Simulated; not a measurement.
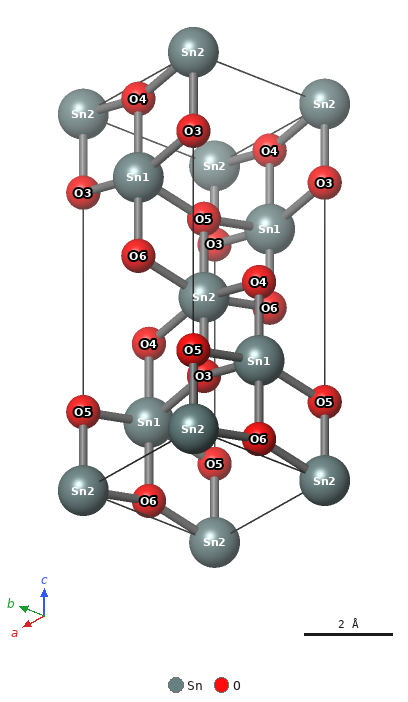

**Figure 1.** The input geometry (ball-and-stick view of the cell 2 times as large as that of the calculation, set on its symmetry axes, seen at an oblique angle; atoms are numbered from 1 in the order of the input). Near neighbours in the crystal (not all of them lie inside the picture): Sn has 6 O at 2.00 to 2.03 Å; O has 3 Sn at 2.00 to 2.03 Å.

Geometry relaxation of SnO2 (part 1 of 2)

System: SnO2 (6 atoms in the cell).
Method: DFT, PBE, plane waves, PAW, no spin polarisation.

The structure derives from a Materials Project entry. Some settings of this run were made unusual or wrong on purpose. Figures and captions count atoms from 1; the log counts them from 0 in places.

## Input
```yaml
crystal:
  lattice:
    - [-1.9587804189, 1.9587804189, 4.8785908527]
    - [1.9587804189, -1.9587804189, 4.8785908527]
    - [1.9587804189, 1.9587804189, -4.8785908527]
  atoms:
    - { symbol: Sn, position: [0.75, 0.25, 0.5] }
    - { symbol: Sn, position: [0.0, 0.0, 0.0] }
    - { symbol: O, position: [0.791439063, 0.791439063, 0.0] }
    - { symbol: O, position: [0.958560937, 0.458560937, 0.5] }
    - { symbol: O, position: [0.208560937, 0.208560937, 0.0] }
    - { symbol: O, position: [0.541439063, 0.041439063, 0.5] }
basis:
  ecutwfc: 420
kpoints:
  mp_grid: { grid: [10, 10, 10] }
hamiltonian:
  xc: pbe
scf:
  occupations: { method: fermi_dirac, width: 1.0 }
  max_iter: 80
output:
  forces: true
  eigenvalues: true
  stress: true
relax:
  adjacent_minimum: "off"
  f_tol: 0.01
  max_steps: 30
  cell: { stress_tol: 0.1, fix: [volume] }
```

Hardware: 1 thread of Arm Neoverse V1, 24 GiB of memory available, shared host.

Command:
```bash
dft run input.yaml --threads 1 --pin off --max-ram 2560MiB --backend cpu --events-out ev --progress --plain --runs-dir out
```

## Output
```
The last accepted step is kept in [file] (removed where the run ends without a failure and the disk answers)
basis.fft_grid_basis auto: the FFT boxes are laid along the combinations [[1, 0, 1], [0, 1, 1], [0, 0, 1]] of the cell's own vectors, 3.918, 3.918 and 5.610 Å long. The dense box has 27×27×40 points. Along the cell's own vectors, as sized, it would have 40×40×40, 2.19 times as many. Of the 16 symmetry operations that the crystal satisfies within crystal.symmetry.tolerance (time reversal apart; of a slab, those that keep its plane) the dense box along the cell's own vectors carries 16, and the one as laid loses 14 of those. basis.fft_grid_basis: typed keeps the cell's own vectors: state it where this run's energies or levels are differenced outside the engine with another run's, or held beside a run that keeps those vectors.
band count auto-derived: 45 (N_el = 52.0; filled up to band 26; 32 by the electrons, moments and atoms)
Engine: dft, aarch64-unknown-linux-gnu
Pseudopotentials: kind: paw
Pseudopotential: Sn, paw, valence charge 14, recommended cutoff 420 eV (normal), Sn.paw
Pseudopotential: O, paw, valence charge 6, recommended cutoff 420 eV (normal), O.paw
Functional definition: PBE
  parameter kappa = 0.804
  parameter beta = 0.06672455060314922
  exchange = pbe_x(kappa = kappa, mu = beta*pi^2/3)
  correlation = pbe_c(beta = beta)
Crystal: 6 atoms, lattice volume = 74.873 Å³
Basis set: ecut = 420 eV, 1493 PW (Γ), FFT grids on a1+a3, a2+a3, a3, exchange–correlation on 54×54×80 points (8 copies of the dense FFT grid, shifted against one another)
Bands: 45, of which v1, the nominal top of the filled ones, is band 26 counted from 1 (25 counted from 0)
Symmetry: 16 space group operations
Space group: I41/amd (ITA 141), of the structure as read, at distance tolerance 4.2e-5 Å
k-points: 102 of 1000
Non-local potential: Sn, projectors of the file, l = 0: 2, l = 1: 2, l = 2: 2, l = 3: 2
Non-local potential: O, projectors of the file, l = 0: 2, l = 1: 2, l = 2: 1
PAW form: soft (Blöchl's): semilocal exchange-correlation on the pseudo side does not see the compensation charge
PAW one-centre angular grid: Sn, 590 points (default); XC on 64 Gauss nodes
PAW one-centre angular grid: O, 110 points (default); XC on 64 Gauss nodes
Initial density: superposition of atomic densities (neutral atoms: chi_scale 0, normalization atom), corrected by the library's trained network
Initial wavefunctions: pseudopotential atomic-orbital guess
Functional: x = pbe(κ = 0.804, μ = 0.2195149727645171), c = pbe(β = 0.06672455060314922)
SCF iter   1: F=—  HF=-14317.522730 eV  |F-HF|=—  |Δ(HF+E_count)|=         —  Δρ=5.68e-3  dr2=1.72e-2  ethr=1.77e-3  ⟨swp⟩=9.2  Hψ=22704  notcnv=0
preconditioner: auto → Kerker (q_TF=auto, 2.567 Å⁻¹)  [metal: Δε(μ)=0.233 eV  Ē_g=25.483 eV  σ=1.000 eV  W_gap=0.06  n_scr=22 (ndim 8)  ℏωp=30.9 eV  f_vac=0.117  D(μ)=0.48/eV (n_scr^D=0)]
SCF iter   2: F=—  HF=-14317.520650 eV  |F-HF|=—  |Δ(HF+E_count)|=   2.08e-3  Δρ=3.32e-3  dr2=4.24e-3  ethr=3.30e-5  ⟨swp⟩=2.3  Hψ=7538  notcnv=0
SCF iter   3: F=—  HF=-14317.520373 eV  |F-HF|=—  |Δ(HF+E_count)|=   2.77e-4  Δρ=9.93e-4  dr2=8.05e-4  ethr=8.15e-6  ⟨swp⟩=1.0  Hψ=4591  notcnv=0
SCF iter   4: F=—  HF=-14317.520252 eV  |F-HF|=—  |Δ(HF+E_count)|=   1.21e-4  Δρ=2.70e-4  dr2=6.19e-5  ethr=1.55e-6  ⟨swp⟩=2.5  Hψ=6810  notcnv=0
SCF iter   5: F=—  HF=-14317.520139 eV  |F-HF|=—  |Δ(HF+E_count)|=   1.13e-4  Δρ=6.71e-5  dr2=6.36e-6  ethr=1.19e-7  ⟨swp⟩=2.2  Hψ=6900  notcnv=0
SCF iter   6: F=—  HF=-14317.520140 eV  |F-HF|=—  |Δ(HF+E_count)|=   1.47e-6  Δρ=3.64e-5  dr2=1.72e-6  ethr=1.22e-8  ⟨swp⟩=2.9  Hψ=8230  notcnv=0
SCF iter   7: F=-14317.520142 eV  HF=-14317.520142 eV  |F-HF|=1.66e-7  |Δ(HF+E_count)|=   1.80e-6  Δρ=9.94e-6  dr2=7.70e-8  ethr=1.92e-10  ⟨swp⟩=5.8  Hψ=21240  notcnv=0
SCF 1 converged in 7 iterations: F = -14317.520142 eV  dr2 = 7.70e-8
  greatest PAW one-centre occupation: 0.996 electrons in one spin orbital (limit 2), on the Sn atom at site 1 (counted from 0), in its partial waves of l = 2
relax step   1: F+E_penalty+E_count = -14317.52014216 eV  Δ(F+E_penalty+E_count) = +0.000e0 eV  max|allowed force component| = 4.769e-1 eV/Å  Δτ_max = 0.0000 Å  P = +30.626 GPa  Ω = 74.873 Å³  fix = [volume]  reactions: volume +30.626 GPa  (7 SCF iters, dr2 threshold 1.00e-7 eV, accepted)
Initial density: handed on by an earlier stage of this run
Initial wavefunctions: those handed on with the density
iter 1 solved again at ethr=1.43e-5 eV; its pass at ethr=3.10e-3 eV (dr2=7.43e-3 eV) is discarded
SCF iter   1: F=—  HF=-14317.560691 eV  |F-HF|=—  |Δ(HF+E_count)|=         —  Δρ=4.10e-3  dr2=7.50e-3  ethr=1.43e-5  ⟨swp⟩=2.0  Hψ=21614  notcnv=0
preconditioner: auto → Kerker (q_TF=auto, 2.567 Å⁻¹)  [metal: Δε(μ)=0.231 eV  Ē_g=25.405 eV  σ=1.000 eV  W_gap=0.06  n_scr=22 (ndim 8)  ℏωp=30.9 eV  f_vac=0.111  D(μ)=0.49/eV (n_scr^D=0)]
SCF iter   2: F=—  HF=-14317.559429 eV  |F-HF|=—  |Δ(HF+E_count)|=   1.26e-3  Δρ=2.24e-3  dr2=2.88e-3  ethr=1.43e-5  ⟨swp⟩=1.0  Hψ=4590  notcnv=0
SCF iter   3: F=—  HF=-14317.558767 eV  |F-HF|=—  |Δ(HF+E_count)|=   6.62e-4  Δρ=6.33e-4  dr2=3.45e-4  ethr=5.54e-6  ⟨swp⟩=2.5  Hψ=5783  notcnv=0
SCF iter   4: F=—  HF=-14317.558633 eV  |F-HF|=—  |Δ(HF+E_count)|=   1.35e-4  Δρ=2.42e-4  dr2=4.56e-5  ethr=6.63e-7  ⟨swp⟩=2.4  Hψ=5646  notcnv=0
SCF iter   5: F=—  HF=-14317.558641 eV  |F-HF|=—  |Δ(HF+E_count)|=   8.77e-6  Δρ=6.70e-5  dr2=5.63e-6  ethr=8.77e-8  ⟨swp⟩=2.8  Hψ=7216  notcnv=0
SCF iter   6: F=—  HF=-14317.558645 eV  |F-HF|=—  |Δ(HF+E_count)|=   3.79e-6  Δρ=2.66e-5  dr2=9.13e-7  ethr=1.08e-8  ⟨swp⟩=2.7  Hψ=7970  notcnv=0
SCF iter   7: F=-14317.558646 eV  HF=-14317.558646 eV  |F-HF|=1.26e-7  |Δ(HF+E_count)|=   7.35e-7  Δρ=9.03e-6  dr2=5.43e-8  ethr=1.15e-9  ⟨swp⟩=6.2  Hψ=18038  notcnv=0
the search or the solves at the SCF's close seem to have found levels that the self-consistency loop had missed (the run counts 2). By its estimate they hold 1.56e-11 electrons. The energies and the density leave them out; if the run goes on with those levels, later outputs use occupations computed again with them
SCF 2 converged in 7 iterations: F = -14317.558646 eV  dr2 = 5.43e-8
relax step   2: F+E_penalty+E_count = -14317.55864612 eV  Δ(F+E_penalty+E_count) = -3.850e-2 eV  max|allowed force component| = 2.074e-1 eV/Å  Δτ_max = 0.0327 Å  P = +29.118 GPa  Ω = 74.873 Å³  energy of the carried Pulay correction = +1.286e-16 eV  fix = [volume]  reactions: volume +29.118 GPa  (7 SCF iters, dr2 threshold 6.00e-7 eV, accepted)
Basis set: ecut = 420 eV, 1459 PW (Γ), FFT grids on a1+a3, a2+a3, a3, exchange–correlation on 54×54×80 points (8 copies of the dense FFT grid, shifted against one another)
iter 1 solved again at ethr=2.02e-5 eV; its pass at ethr=3.10e-3 eV (dr2=1.05e-2 eV) is discarded
SCF iter   1: F=—  HF=-14317.578744 eV  |F-HF|=—  |Δ(HF+E_count)|=         —  Δρ=4.88e-3  dr2=1.02e-2  ethr=2.02e-5  ⟨swp⟩=2.0  Hψ=23024  notcnv=0
preconditioner: auto → Kerker (q_TF=auto, 2.567 Å⁻¹)  [metal: Δε(μ)=0.226 eV  Ē_g=25.368 eV  σ=1.000 eV  W_gap=0.06  n_scr=22 (ndim 8)  ℏωp=30.9 eV  f_vac=0.108  D(μ)=0.52/eV (n_scr^D=0)]
SCF iter   2: F=—  HF=-14317.577091 eV  |F-HF|=—  |Δ(HF+E_count)|=   1.65e-3  Δρ=2.63e-3  dr2=3.83e-3  ethr=1.96e-5  ⟨swp⟩=1.0  Hψ=4590  notcnv=0
SCF iter   3: F=—  HF=-14317.576360 eV  |F-HF|=—  |Δ(HF+E_count)|=   7.30e-4  Δρ=6.87e-4  dr2=4.44e-4  ethr=7.36e-6  ⟨swp⟩=2.1  Hψ=5624  notcnv=0
SCF iter   4: F=—  HF=-14317.576268 eV  |F-HF|=—  |Δ(HF+E_count)|=   9.21e-5  Δρ=2.66e-4  dr2=5.81e-5  ethr=8.54e-7  ⟨swp⟩=2.1  Hψ=5764  notcnv=0
SCF iter   5: F=—  HF=-14317.576285 eV  |F-HF|=—  |Δ(HF+E_count)|=   1.63e-5  Δρ=7.80e-5  dr2=7.83e-6  ethr=1.12e-7  ⟨swp⟩=2.7  Hψ=7577  notcnv=0
SCF iter   6: F=—  HF=-14317.576290 eV  |F-HF|=—  |Δ(HF+E_count)|=   5.28e-6  Δρ=2.65e-5  dr2=6.78e-7  ethr=1.51e-8  ⟨swp⟩=2.0  Hψ=6666  notcnv=0
SCF iter   7: F=-14317.576291 eV  HF=-14317.576291 eV  |F-HF|=1.13e-7  |Δ(HF+E_count)|=   7.00e-7  Δρ=8.43e-6  dr2=4.74e-8  ethr=1.15e-9  ⟨swp⟩=6.5  Hψ=18254  notcnv=0
SCF 3 converged in 7 iterations: F = -14317.576291 eV  dr2 = 4.74e-8
relax step   3: F+E_penalty+E_count = -14317.57629072 eV  Δ(F+E_penalty+E_count) = -1.764e-2 eV  max|allowed force component| = 2.779e-2 eV/Å  Δτ_max = 0.0389 Å  P = +27.396 GPa  Ω = 74.873 Å³  energy of the carried Pulay correction = +1.286e-16 eV  fix = [volume]  reactions: volume +27.396 GPa  (7 SCF iters, dr2 threshold 6.00e-7 eV, accepted)
iter 1 solved again at ethr=8.32e-7 eV; its pass at ethr=3.10e-3 eV (dr2=4.33e-4 eV) is discarded
SCF iter   1: F=—  HF=-14317.576953 eV  |F-HF|=—  |Δ(HF+E_count)|=         —  Δρ=9.81e-4  dr2=3.99e-4  ethr=8.32e-7  ⟨swp⟩=3.2  Hψ=20602  notcnv=0
preconditioner: auto → Kerker (q_TF=auto, 2.567 Å⁻¹)  [metal: Δε(μ)=0.225 eV  Ē_g=25.374 eV  σ=1.000 eV  W_gap=0.06  n_scr=22 (ndim 8)  ℏωp=30.9 eV  f_vac=0.105  D(μ)=0.52/eV (n_scr^D=0)]
SCF iter   2: F=—  HF=-14317.576888 eV  |F-HF|=—  |Δ(HF+E_count)|=   6.43e-5  Δρ=5.10e-4  dr2=1.36e-4  ethr=7.68e-7  ⟨swp⟩=1.0  Hψ=4590  notcnv=0
SCF iter   3: F=—  HF=-14317.576865 eV  |F-HF|=—  |Δ(HF+E_count)|=   2.30e-5  Δρ=1.60e-4  dr2=2.38e-5  ethr=2.61e-7  ⟨swp⟩=2.0  Hψ=5775  notcnv=0
SCF iter   4: F=—  HF=-14317.576821 eV  |F-HF|=—  |Δ(HF+E_count)|=   4.47e-5  Δρ=5.55e-5  dr2=2.61e-6  ethr=4.57e-8  ⟨swp⟩=2.3  Hψ=5517  notcnv=0
SCF iter   5: F=—  HF=-14317.576821 eV  |F-HF|=—  |Δ(HF+E_count)|=   5.24e-7  Δρ=1.61e-5  dr2=3.05e-7  ethr=5.03e-9  ⟨swp⟩=2.8  Hψ=7092  notcnv=0
SCF iter   6: F=—  HF=-14317.576821 eV  |F-HF|=—  |Δ(HF+E_count)|=   2.09e-7  Δρ=6.35e-6  dr2=5.15e-8  ethr=5.86e-10  ⟨swp⟩=3.0  Hψ=8512  notcnv=0
SCF iter   7: F=-14317.576821 eV  HF=-14317.576821 eV  |F-HF|=5.71e-9  |Δ(HF+E_count)|=   4.02e-8  Δρ=1.88e-6  dr2=2.45e-9  ethr=9.28e-11  ⟨swp⟩=5.5  Hψ=16508  notcnv=0
SCF 4 converged in 7 iterations: F = -14317.576821 eV  dr2 = 2.45e-9
relax step   4: F+E_penalty+E_count = -14317.57682137 eV  Δ(F+E_penalty+E_count) = -5.307e-4 eV  max|allowed force component| = 3.126e-3 eV/Å  Δτ_max = 0.0077 Å  P = +27.057 GPa  Ω = 74.873 Å³  energy of the carried Pulay correction = +3.859e-16 eV  fix = [volume]  reactions: volume +27.057 GPa  (7 SCF iters, dr2 threshold 4.83e-8 eV, accepted)
Initial wavefunctions: pseudopotential atomic-orbital guess (no wavefunctions were taken with the density)
iter 1 solved again at ethr=8.38e-8 eV; its pass at ethr=3.10e-3 eV (dr2=4.36e-5 eV) is discarded
SCF iter   1: F=—  HF=-14317.578736 eV  |F-HF|=—  |Δ(HF+E_count)|=         —  Δρ=2.48e-4  dr2=4.97e-6  ethr=8.38e-8  ⟨swp⟩=3.3  Hψ=34870  notcnv=0
preconditioner: auto → Kerker (q_TF=auto, 2.567 Å⁻¹)  [metal: Δε(μ)=0.225 eV  Ē_g=25.377 eV  σ=1.000 eV  W_gap=0.06  n_scr=22 (ndim 8)  ℏωp=30.9 eV  f_vac=0.105  D(μ)=0.52/eV (n_scr^D=0)]
SCF iter   2: F=—  HF=-14317.578778 eV  |F-HF|=—  |Δ(HF+E_count)|=   4.18e-5  Δρ=1.30e-4  dr2=1.35e-6  ethr=9.56e-9  ⟨swp⟩=1.3  Hψ=5048  notcnv=0
SCF iter   3: F=—  HF=-14317.578808 eV  |F-HF|=—  |Δ(HF+E_count)|=   3.04e-5  Δρ=6.47e-6  dr2=1.21e-8  ethr=2.59e-9  ⟨swp⟩=2.0  Hψ=6332  notcnv=0
SCF iter   4: F=—  HF=-14317.578808 eV  |F-HF|=—  |Δ(HF+E_count)|=   4.74e-9  Δρ=2.43e-6  dr2=1.61e-9  ethr=2.33e-11  ⟨swp⟩=2.6  Hψ=7828  notcnv=0
SCF iter   5: F=-14317.578808 eV  HF=-14317.578808 eV  |F-HF|=1.09e-11  |Δ(HF+E_count)|=   3.73e-9  Δρ=3.77e-7  dr2=6.47e-11  ethr=1.00e-12  ⟨swp⟩=7.6  Hψ=17484  notcnv=0
SCF 5 converged in 5 iterations: F = -14317.578808 eV  dr2 = 6.47e-11
relax step   5: F+E_penalty+E_count = -14317.57880821 eV  Δ(F+E_penalty+E_count) = -1.987e-3 eV  max|allowed force component| = 1.165e-3 eV/Å  Δτ_max = 0.0000 Å  P = +27.084 GPa  Ω = 74.873 Å³  fix = [volume]  reactions: volume +27.084 GPa  stress off target by 2.33e-1 GPa on what of the cell is left free  SCF on the basis re-selected at this cell (its energy is not comparable with the rows above)  (5 SCF iters)
basis re-selected at this cell: Δ(F+E_penalty+E_count) = -1.987e-3 eV, ΔP = +0.027 GPa vs the last step (what re-selecting the basis moved, of the pressure what is left beyond the Pulay correction that the steps carried, after the strain that the cell walked since its last selection, with what the two solves' SCF thresholds leave and, on support functions, any second-order correction that the steps lacked; it is no measure of the basis error at this ecutwfc). This SCF's stress stands 2.33e-1 GPa from its target on what of the cell is left free (relax.cell.stress_tol is 1.00e-1 GPa) and its largest allowed force component is 1.16e-3 eV/Å (relax.f_tol is 1.00e-2 eV/Å): not within both, so this SCF does not close the relaxation
iter 1 solved again at ethr=2.49e-7 eV; its pass at ethr=3.10e-3 eV (dr2=1.30e-4 eV) is discarded
SCF iter   1: F=—  HF=-14317.579095 eV  |F-HF|=—  |Δ(HF+E_count)|=         —  Δρ=5.34e-4  dr2=1.17e-4  ethr=2.49e-7  ⟨swp⟩=3.1  Hψ=21188  notcnv=0
preconditioner: auto → Kerker (q_TF=auto, 2.567 Å⁻¹)  [metal: Δε(μ)=0.223 eV  Ē_g=25.371 eV  σ=1.000 eV  W_gap=0.06  n_scr=22 (ndim 8)  ℏωp=30.9 eV  f_vac=0.104  D(μ)=0.53/eV (n_scr^D=0)]
SCF iter   2: F=—  HF=-14317.579035 eV  |F-HF|=—  |Δ(HF+E_count)|=   5.98e-5  Δρ=2.76e-4  dr2=3.83e-5  ethr=2.24e-7  ⟨swp⟩=1.0  Hψ=4590  notcnv=0
SCF iter   3: F=—  HF=-14317.579030 eV  |F-HF|=—  |Δ(HF+E_count)|=   4.88e-6  Δρ=8.83e-5  dr2=7.03e-6  ethr=7.36e-8  ⟨swp⟩=1.1  Hψ=4661  notcnv=0
SCF iter   4: F=—  HF=-14317.579029 eV  |F-HF|=—  |Δ(HF+E_count)|=   9.37e-7  Δρ=2.98e-5  dr2=7.33e-7  ethr=1.35e-8  ⟨swp⟩=2.3  Hψ=5517  notcnv=0
SCF iter   5: F=-14317.579029 eV  HF=-14317.579029 eV  |F-HF|=5.33e-8  |Δ(HF+E_count)|=   1.76e-7  Δρ=8.43e-6  dr2=8.77e-8  ethr=2.62e-10  ⟨swp⟩=6.0  Hψ=17811  notcnv=0
SCF 6 converged in 5 iterations: F = -14317.579029 eV  dr2 = 8.77e-8
relax step   6: F+E_penalty+E_count = -14317.57902912 eV  Δ(F+E_penalty+E_count) = -2.209e-4 eV  max|allowed force component| = 6.119e-4 eV/Å  Δτ_max = 0.0042 Å  P = +26.910 GPa  Ω = 74.873 Å³  energy of the carried Pulay correction = +2.837e-5 eV  fix = [volume]  reactions: volume +26.910 GPa  (5 SCF iters, dr2 threshold 1.36e-7 eV, accepted)
iter 1 solved again at ethr=8.02e-8 eV; its pass at ethr=3.10e-3 eV (dr2=4.17e-5 eV) is discarded
SCF iter   1: F=—  HF=-14317.578975 eV  |F-HF|=—  |Δ(HF+E_count)|=         —  Δρ=4.06e-5  dr2=1.38e-7  ethr=8.02e-8  ⟨swp⟩=3.3  Hψ=34851  notcnv=0
preconditioner: auto → Kerker (q_TF=auto, 2.567 Å⁻¹)  [metal: Δε(μ)=0.223 eV  Ē_g=25.373 eV  σ=1.000 eV  W_gap=0.06  n_scr=22 (ndim 8)  ℏωp=30.9 eV  f_vac=0.104  D(μ)=0.53/eV (n_scr^D=0)]
SCF iter   2: F=—  HF=-14317.578949 eV  |F-HF|=—  |Δ(HF+E_count)|=   2.68e-5  Δρ=2.11e-5  dr2=7.06e-8  ethr=2.65e-10  ⟨swp⟩=2.0  Hψ=7966  notcnv=0
SCF iter   3: F=—  HF=-14317.578954 eV  |F-HF|=—  |Δ(HF+E_count)|=   4.92e-6  Δρ=3.55e-6  dr2=1.67e-8  ethr=1.36e-10  ⟨swp⟩=2.0  Hψ=6445  notcnv=0
SCF iter   4: F=—  HF=-14317.578954 eV  |F-HF|=—  |Δ(HF+E_count)|=   1.63e-8  Δρ=2.43e-6  dr2=3.84e-9  ethr=3.21e-11  ⟨swp⟩=2.0  Hψ=6348  notcnv=0
SCF iter   5: F=—  HF=-14317.578954 eV  |F-HF|=—  |Δ(HF+E_count)|=   3.38e-8  Δρ=7.62e-7  dr2=2.61e-10  ethr=7.39e-12  ⟨swp⟩=2.0  Hψ=6551  notcnv=0
SCF iter   6: F=-14317.578954 eV  HF=-14317.578954 eV  |F-HF|=1.13e-10  |Δ(HF+E_count)|=  6.00e-11  Δρ=3.02e-7  dr2=2.76e-11  ethr=1.00e-12  ⟨swp⟩=6.7  Hψ=15970  notcnv=0
SCF 7 converged in 6 iterations: F = -14317.578954 eV  dr2 = 2.76e-11
relax step   7: F+E_penalty+E_count = -14317.57895358 eV  Δ(F+E_penalty+E_count) = +7.554e-5 eV  max|allowed force component| = 3.203e-4 eV/Å  Δτ_max = 0.0000 Å  P = +26.909 GPa  Ω = 74.873 Å³  fix = [volume]  reactions: volume +26.909 GPa  stress off target by 1.57e-2 GPa on what of the cell is left free  SCF on the basis re-selected at this cell (its energy is not comparable with the rows above)  (6 SCF iters)
```

The run behind this (6 atoms in its input) needed 2.7 min of wall time on one thread of Arm Neoverse V1. The machine was shared, and the program was a development build.
